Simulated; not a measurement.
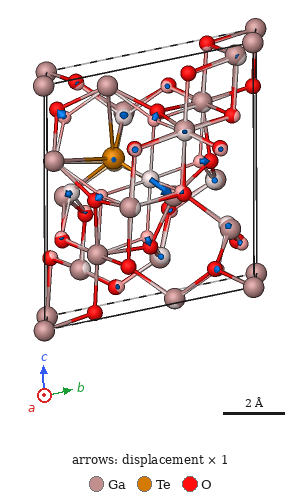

A relaxation of a defect cell of composition Ga16TeO23. The starting structure is drawn faded, the final one solid; blue arrows show the displacements, at their true length.

The picture is a ball-and-stick view of the cell of the calculation (origin shifted), seen from a free direction.

These are results of DFT PBE, scalar-relativistic, plane waves, PAW, not measurements. (plane-wave cutoff 420 eV; k-point mesh 2 × 2 × 2; occupations gaussian; smearing width 0.02 eV; mesh shifted by (0.5, 0.5, 0.5); no spin polarisation; atoms relaxed in a fixed cell; force threshold 0.03 eV/Å; at most 40 steps)

> Which element moves most?

Gallium: up to 0.96 Å, against 0.58 Å for tellurium.

> What happened in the run?

A Ga atom moves most: 0.96 Å roughly along [−1 3 −2]. By element the largest moves are Ga 0.96 Å, Te 0.58 Å, O 0.42 Å. The cell stays as it was. Near-neighbour distances that change, for instance: Ga–O 2.108 → 3.015 Å, Ga–Te 1.860 → 2.437 Å, Ga–Te 1.971 → 2.477 Å, Ga–Te 3.463 → 3.031 Å. Near contacts open: Ga–O (2.11 → 3.01 Å), Ga–O (2.11 → 3.02 Å). Bond angles that change, for instance: Te–Ga–O 169.7° → 115.6°, O–Ga–O 103.2° → 137.4°, Ga–Te–Ga 111.9° → 90.8°. Over 9 accepted moves (10 points after the start) the energy falls by 12.422 eV per cell of the calculation. The largest force component goes from 19 to 0.017 eV/Å. 1 step only repeated the SCF at the same geometry. Cost: 2.4 min on 8 threads of Arm Neoverse V1, on a shared host, peak memory 2.2 GiB.

Limits of the set-up: the periodic images lie only 7.6 Å apart, so the values are limited by the cell's size.
